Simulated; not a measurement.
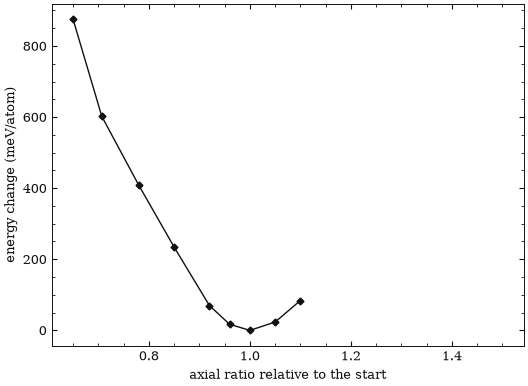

The plot gives the computed energy change against relative axial ratio for Mo, space group Im-3m (No. 229).

Structure:
```
CELL_PARAMETERS angstrom
-1.58022 1.58022 1.58022
1.58022 -1.58022 1.58022
1.58022 1.58022 -1.58022
ATOMIC_POSITIONS crystal
Mo 0.00000 0.00000 0.00000
```

How it was computed, with an electronic-structure code: deformation of a crystal at fixed volume, lengths along the axis scaled against those across it, fractional coordinates fixed, by plane-wave density functional theory with PAW datasets, free energies less that of the undisturbed cell; scalar-relativistic. Level: PBE, no spin polarisation.

| setting | value |
| --- | --- |
| wave cutoff | 420 eV |
| k mesh | 30×30×30 |
| occupations | Gaussian |
| smearing width | 0.15 eV |
| k shift | (0, 0, 0) (mesh steps) |
| start | relaxed |
| path | tetragonal |
| axis direction | (0, 0, 1) (Cartesian unit vector) |

The points at relative axial ratio 1.200, 1.300, 1.414 and 1.500 are left out of the plot. What values does the calculation give there?

```csv
axial ratio relative to the start,energy change (meV/atom)
1.200,252
1.300,375
1.414,424
1.500,405
```

Time and hardware: 13 of the runs behind this (PBE single point) took 4.3 to 13 s of wall time each (median 8.9 s), on one thread of Intel Xeon 6975P-C (Granite Rapids). Launch command: `dft run input.yaml --threads 1 --pin off --max-ram 2560MiB --backend cpu --events-out ev --progress --plain --runs-dir out`. The hosts were shared with other jobs. The program was a development build.
